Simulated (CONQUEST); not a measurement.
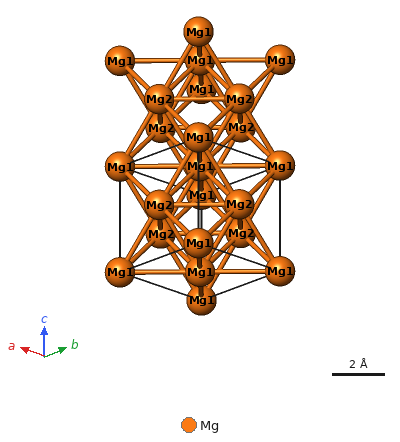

Figure 1. The starting structure (ball-and-stick view of the cell 2 times as large as that of the calculation, set on its symmetry axes, repeated 1 × 1 × 2, seen at an oblique angle; atoms are numbered from 1 in the order of the input).

## Run report: Mg, molecular dynamics (part 1 of 2)

Mg (Fm-3m, 2 atoms in the cell), computed with Kohn-Sham DFT of a periodic cell, LDA, PseudoDojo NC LDA, spin-polarised (CONQUEST 1.3).

The structure derives from a Materials Project entry. It belongs to a series of runs on one base structure; here: volume scaled by 0.92.

The input:
```
IO.Title Mg
IO.Coordinates coords.dat
IO.FractionalAtomicCoords T
IO.Iprint 2
IO.Iprint_init 1
General.NumberOfSpecies 2
General.PseudopotentialType hamann
General.DistanceUnits A
AtomMove.TypeOfRun md
Grid.GridCutoff 120
DM.SolutionMethod diagon
Diag.MPMesh T
Diag.GammaCentred T
Diag.MPMeshX 6
Diag.MPMeshY 6
Diag.MPMeshZ 4
Diag.kT 0.00367493
minE.SCTolerance 1e-5
SC.MaxIters 100
IO.AtomChargeOutput T
Spin.SpinPolarised T
Spin.FixSpin F
SC.LinearMixingFactor 0.3
SC.MaxPulay 8
AtomMove.NumSteps 10
AtomMove.WriteExtXYZ T
AtomMove.OutputFreq 1
AtomMove.WriteXSF F
IO.Iprint_SC 1
IO.Iprint_DM 1
AtomMove.IonTemperature 1000
AtomMove.Timestep 2
MD.Ensemble nve
General.RNGSeed 462
%block ChemicalSpeciesLabel
1 24.310 Mg_1
2 24.310 Mg_2
%endblock
%block Mg_1
Atom.SpinNeUp 4.7150
Atom.SpinNeDn 5.2850
%endblock
%block Mg_2
Atom.SpinNeUp 4.9450
Atom.SpinNeDn 5.0550
%endblock
```

Machine: 1 thread of Intel Xeon (Sapphire Rapids), 16 GiB of memory available, shared host.

Launch command:
```bash
OMP_NUM_THREADS=1 Conquest
```

What the program printed:
```
Simulation cell dimensions:     3.0869 A  x     3.0869 A  x     4.3655 A

      Atomic coordinates (A )
         Atom         X         Y         Z  Species
            1    0.0000    0.0000    0.0000        1
            2    2.9167    2.9167    4.1248        2

         Monkhorst-Pack mesh:   6 x   6 x   4 gamma-centred
        This calculation includes non-local pseudopotentials,
         with a maximum core radius of      9.03060065

    Job title: Mg
    Job to be run: NVE MD run for    10 steps
      Initial ion temperature:  1000.000K

    Ground state search:
      Support functions represented with PAO basis
      1:1 PAO to SF mapping
      Spin-polarised electrons; population difference free
      Solving for the K matrix using diagonalisation
      Using Fermi-Dirac smearing

    Integration grid size:     32 x   32 x   48

    Integration grid spacing:  0.096 A  x 0.096 A  x 0.091 A

    Number of species:  2
    --------------------------------------------------------
    |   #  mass (au)  Charge (e)  SF Rad (A )  NSF  Label  |
    --------------------------------------------------------
    |   1     24.310      10.000        4.920    5  Mg_1   |
    |   2     24.310      10.000        4.920    5  Mg_2   |
    --------------------------------------------------------
          SCF tolerance:                 0.00001000
          SCF iterations:               100

    LibXC version:  6. 2. 2
    Using the LDA functional Slater exchange
    Using the LDA functional Perdew & Wang
    Minimum blocs/proc is      768. Maximum blocs/proc is      768
    set_atom_dens: In set_atomic_density, electrons (spin=1):       9.660000000000
    set_atom_dens: In set_atomic_density, electrons (spin=2):      10.340000000000

    Screened ion int: energy:     -89.973954798125 Ha

    md_run: starting MD run with     10 steps
    init_md: MD ensemble is nve
    init_vel: initial kinetic energy is    1000.000 K
    init_thermo: starting
    init_thermo: Thermostat type: none
    init_thermo: Extended system: F
    init_baro:Barostat type:   none
    init_baro:Extended system: F
          Harris-Foulkes Energy            :      -118.344060722914946 Ha
          Harris-Foulkes Energy            :      -118.346192656983078 Ha
          Harris-Foulkes Energy            :      -118.348258903084030 Ha
      PulayMixSC: Reached SCF tolerance of  0.44738E-16 after      3 iterations
      | Number of electrons (u/d)=         9.999988        9.999988
      |* Harris-Foulkes energy   =      -118.348258903084030 Ha
      |* DFT total energy        =      -118.348258903084300 Ha

      force: Maximum force :        0.00000000(Ha/A ) on atom         1 in z direction
      force: Force Residual:        0.00000000 Ha/A
      force: Total stress:        -25.84457562   -25.84457562   -25.88574884 GPa
      force: Average pressure:     25.85830003 GPa

      get_E_and_F: Change in energy during last step of electronic optimisation: -0.20662E-02

    MD step:      0 KE:         0.00950030 Ha IntEnergy:        -118.34825890 Ha TotalEnergy:        -118.33875861 Ha
    Ionic temperature       :   1000.00000000 K
    write_md_data: starting

    md_run: iteration     1
    integrate_pt: first call
    update_pos_and_box: starting

    Screened ion int: energy:     -89.973667630416 Ha

          Harris-Foulkes Energy            :      -118.348193534156366 Ha
          Harris-Foulkes Energy            :      -118.348191611830259 Ha
          Harris-Foulkes Energy            :      -118.348189765016073 Ha
      PulayMixSC: Reached SCF tolerance of  0.38060E-16 after      3 iterations
      | Number of electrons (u/d)=         9.999988        9.999988
      |* Harris-Foulkes energy   =      -118.348189765016073 Ha
      |* DFT total energy        =      -118.348189765016059 Ha

      force: Maximum force :        0.00279843(Ha/A ) on atom         2 in y direction
      force: Force Residual:        0.00350296 Ha/A
      force: Total stress:        -25.83430102   -25.82419217   -25.90234190 GPa
      force: Average pressure:     25.85361170 GPa

      get_E_and_F: Change in energy during last step of electronic optimisation:  0.18468E-05
    integrate_pt: second call

    MD step:      1 KE:         0.00943065 Ha IntEnergy:        -118.34818977 Ha TotalEnergy:        -118.33875911 Ha
    Ionic temperature       :    992.66958816 K
    Maximum force:               0.00279843 Ha/A
    Force Residual:              0.00350296 Ha/A
    Energy change:               0.00006914 Ha
    Conserved quantity H'   :   -118.33875911 Ha
    Components of conserved quantity
    Kinetic energy          :      0.00943065 Ha
    Potential energy        :   -118.34818977 Ha

      Simulation cell dimensions:     3.0869 A  x     3.0869 A  x     4.3655 A

      Atomic coordinates (A )
         Atom         X         Y         Z  Species
            1    5.8132    0.0320    0.0060        1
            2    2.9368    2.8846    4.1188        2
    get_T_and_KE: KE:     0.009431 Ha
    get_T_and_KE: T:    992.669588 K
    get_P_and_stress:  P:    26.512553 GPa
    get_P_and_stress: PV:     0.000000 Ha
    write_md_data: starting

    md_run: iteration     2
    integrate_pt: first call
    update_pos_and_box: starting

    Screened ion int: energy:     -89.972814544617 Ha

          Harris-Foulkes Energy            :      -118.347990268515261 Ha
          Harris-Foulkes Energy            :      -118.347988366687957 Ha
          Harris-Foulkes Energy            :      -118.347986539358715 Ha
      PulayMixSC: Reached SCF tolerance of  0.40269E-16 after      3 iterations
      | Number of electrons (u/d)=         9.999989        9.999989
      |* Harris-Foulkes energy   =      -118.347986539358715 Ha
      |* DFT total energy        =      -118.347986539358629 Ha

      force: Maximum force :        0.00542427(Ha/A ) on atom         1 in y direction
      force: Force Residual:        0.00683742 Ha/A
      force: Total stress:        -25.84749052   -25.79829342   -25.97143117 GPa
      force: Average pressure:     25.87240504 GPa

      get_E_and_F: Change in energy during last step of electronic optimisation:  0.18273E-05
    integrate_pt: second call

    MD step:      2 KE:         0.00922679 Ha IntEnergy:        -118.34798654 Ha TotalEnergy:        -118.33875975 Ha
    Ionic temperature       :    971.21031095 K
    Maximum force:               0.00542427 Ha/A
    Force Residual:              0.00683742 Ha/A
    Energy change:               0.00020323 Ha
    Conserved quantity H'   :   -118.33875975 Ha
    Components of conserved quantity
    Kinetic energy          :      0.00922679 Ha
    Potential energy        :   -118.34798654 Ha

      Simulation cell dimensions:     3.0869 A  x     3.0869 A  x     4.3655 A

      Atomic coordinates (A )
         Atom         X         Y         Z  Species
            1    5.7932    0.0638    0.0119        1
            2    2.9567    2.8528    4.1129        2
    get_T_and_KE: KE:     0.009227 Ha
    get_T_and_KE: T:    971.210311 K
    get_P_and_stress:  P:    26.517101 GPa
    get_P_and_stress: PV:     0.000000 Ha
    write_md_data: starting

    md_run: iteration     3
    integrate_pt: first call
    update_pos_and_box: starting

    Screened ion int: energy:     -89.971420081388 Ha

          Harris-Foulkes Energy            :      -118.347661456483394 Ha
          Harris-Foulkes Energy            :      -118.347659524052631 Ha
          Harris-Foulkes Energy            :      -118.347657667125304 Ha
      PulayMixSC: Reached SCF tolerance of  0.51865E-16 after      3 iterations
      | Number of electrons (u/d)=         9.999989        9.999989
      |* Harris-Foulkes energy   =      -118.347657667125304 Ha
      |* DFT total energy        =      -118.347657667125461 Ha

      force: Maximum force :        0.00795742(Ha/A ) on atom         1 in y direction
      force: Force Residual:        0.01007208 Ha/A
      force: Total stress:        -25.86691147   -25.76536041   -26.08849653 GPa
      force: Average pressure:     25.90692280 GPa

      get_E_and_F: Change in energy during last step of electronic optimisation:  0.18569E-05
    integrate_pt: second call

    MD step:      3 KE:         0.00889867 Ha IntEnergy:        -118.34765767 Ha TotalEnergy:        -118.33875899 Ha
    Ionic temperature       :    936.67335311 K
    Maximum force:               0.00795742 Ha/A
    Force Residual:              0.01007208 Ha/A
    Energy change:               0.00032887 Ha
    Conserved quantity H'   :   -118.33875899 Ha
    Components of conserved quantity
    Kinetic energy          :      0.00889867 Ha
    Potential energy        :   -118.34765767 Ha

      Simulation cell dimensions:     3.0869 A  x     3.0869 A  x     4.3655 A

      Atomic coordinates (A )
         Atom         X         Y         Z  Species
            1    5.7736    0.0952    0.0176        1
            2    2.9764    2.8215    4.1072        2
    get_T_and_KE: KE:     0.008899 Ha
    get_T_and_KE: T:    936.673353 K
    get_P_and_stress:  P:    26.528693 GPa
    get_P_and_stress: PV:     0.000000 Ha
    write_md_data: starting

    md_run: iteration     4
    integrate_pt: first call
    update_pos_and_box: starting

    Screened ion int: energy:     -89.969523949767 Ha

          Harris-Foulkes Energy            :      -118.347218493693731 Ha
          Harris-Foulkes Energy            :      -118.347216490974802 Ha
          Harris-Foulkes Energy            :      -118.347214566347731 Ha
      PulayMixSC: Reached SCF tolerance of  0.42753E-16 after      3 iterations
      | Number of electrons (u/d)=         9.999989        9.999989
      |* Harris-Foulkes energy   =      -118.347214566347731 Ha
      |* DFT total energy        =      -118.347214566347859 Ha

      force: Maximum force :        0.01047759(Ha/A ) on atom         2 in y direction
      force: Force Residual:        0.01327158 Ha/A
      force: Total stress:        -25.89338549   -25.73656649   -26.24199120 GPa
      force: Average pressure:     25.95731439 GPa

      get_E_and_F: Change in energy during last step of electronic optimisation:  0.19246E-05
    integrate_pt: second call

    MD step:      4 KE:         0.00845606 Ha IntEnergy:        -118.34721457 Ha TotalEnergy:        -118.33875850 Ha
    Ionic temperature       :    890.08410521 K
    Maximum force:               0.01047759 Ha/A
    Force Residual:              0.01327158 Ha/A
    Energy change:               0.00044310 Ha
    Conserved quantity H'   :   -118.33875850 Ha
    Components of conserved quantity
    Kinetic energy          :      0.00845606 Ha
    Potential energy        :   -118.34721457 Ha

      Simulation cell dimensions:     3.0869 A  x     3.0869 A  x     4.3655 A

      Atomic coordinates (A )
         Atom         X         Y         Z  Species
            1    5.7543    0.1259    0.0230        1
            2    2.9957    2.7908    4.1018        2
    get_T_and_KE: KE:     0.008456 Ha
    get_T_and_KE: T:    890.084105 K
    get_P_and_stress:  P:    26.548159 GPa
    get_P_and_stress: PV:     0.000000 Ha
    write_md_data: starting

    md_run: iteration     5
    integrate_pt: first call
    update_pos_and_box: starting

    Screened ion int: energy:     -89.967180365600 Ha

          Harris-Foulkes Energy            :      -118.346671693731679 Ha
          Harris-Foulkes Energy            :      -118.346669599502292 Ha
          Harris-Foulkes Energy            :      -118.346667586821411 Ha
      PulayMixSC: Reached SCF tolerance of  0.36046E-16 after      3 iterations
      | Number of electrons (u/d)=         9.999989        9.999989
      |* Harris-Foulkes energy   =      -118.346667586821411 Ha
      |* DFT total energy        =      -118.346667586821539 Ha

      force: Maximum force :        0.01301314(Ha/A ) on atom         2 in y direction
      force: Force Residual:        0.01645515 Ha/A
      force: Total stress:        -25.92754683   -25.69898687   -26.43138364 GPa
      force: Average pressure:     26.01930578 GPa

      get_E_and_F: Change in energy during last step of electronic optimisation:  0.20127E-05
    integrate_pt: second call

    MD step:      5 KE:         0.00790947 Ha IntEnergy:        -118.34666759 Ha TotalEnergy:        -118.33875812 Ha
    Ionic temperature       :    832.54973296 K
    Maximum force:               0.01301314 Ha/A
    Force Residual:              0.01645515 Ha/A
    Energy change:               0.00054698 Ha
    Conserved quantity H'   :   -118.33875812 Ha
    Components of conserved quantity
    Kinetic energy          :      0.00790947 Ha
    Potential energy        :   -118.34666759 Ha

      Simulation cell dimensions:     3.0869 A  x     3.0869 A  x     4.3655 A

      Atomic coordinates (A )
         Atom         X         Y         Z  Species
            1    5.7356    0.1557    0.0280        1
            2    3.0144    2.7609    4.0968        2
    get_T_and_KE: KE:     0.007909 Ha
    get_T_and_KE: T:    832.549733 K
    get_P_and_stress:  P:    26.571958 GPa
    get_P_and_stress: PV:     0.000000 Ha
    write_md_data: starting

    md_run: iteration     6
    integrate_pt: first call
    update_pos_and_box: starting

    Screened ion int: energy:     -89.964457291270 Ha

          Harris-Foulkes Energy            :      -118.346032357974195 Ha
          Harris-Foulkes Energy            :      -118.346030173840035 Ha
          Harris-Foulkes Energy            :      -118.346028074691361 Ha
      PulayMixSC: Reached SCF tolerance of  0.46706E-16 after      3 iterations
      | Number of electrons (u/d)=         9.999989        9.999989
      |* Harris-Foulkes energy   =      -118.346028074691361 Ha
      |* DFT total energy        =      -118.346028074691347 Ha

      force: Maximum force :        0.01558297(Ha/A ) on atom         1 in y direction
      force: Force Residual:        0.01964847 Ha/A
      force: Total stress:        -25.98338400   -25.64488478   -26.65914418 GPa
      force: Average pressure:     26.09580432 GPa

      get_E_and_F: Change in energy during last step of electronic optimisation:  0.20991E-05
    integrate_pt: second call

    MD step:      6 KE:         0.00727094 Ha IntEnergy:        -118.34602807 Ha TotalEnergy:        -118.33875714 Ha
    Ionic temperature       :    765.33776137 K
    Maximum force:               0.01558297 Ha/A
    Force Residual:              0.01964847 Ha/A
    Energy change:               0.00063951 Ha
    Conserved quantity H'   :   -118.33875714 Ha
    Components of conserved quantity
    Kinetic energy          :      0.00727094 Ha
    Potential energy        :   -118.34602807 Ha

      Simulation cell dimensions:     3.0869 A  x     3.0869 A  x     4.3655 A

      Atomic coordinates (A )
         Atom         X         Y         Z  Species
            1    5.7176    0.1845    0.0326        1
            2    3.0324    2.7321    4.0922        2
    get_T_and_KE: KE:     0.007271 Ha
    get_T_and_KE: T:    765.337761 K
    get_P_and_stress:  P:    26.603841 GPa
    get_P_and_stress: PV:     0.000000 Ha
    write_md_data: starting

    md_run: iteration     7
    integrate_pt: first call
    update_pos_and_box: starting

    Screened ion int: energy:     -89.961435517216 Ha
```
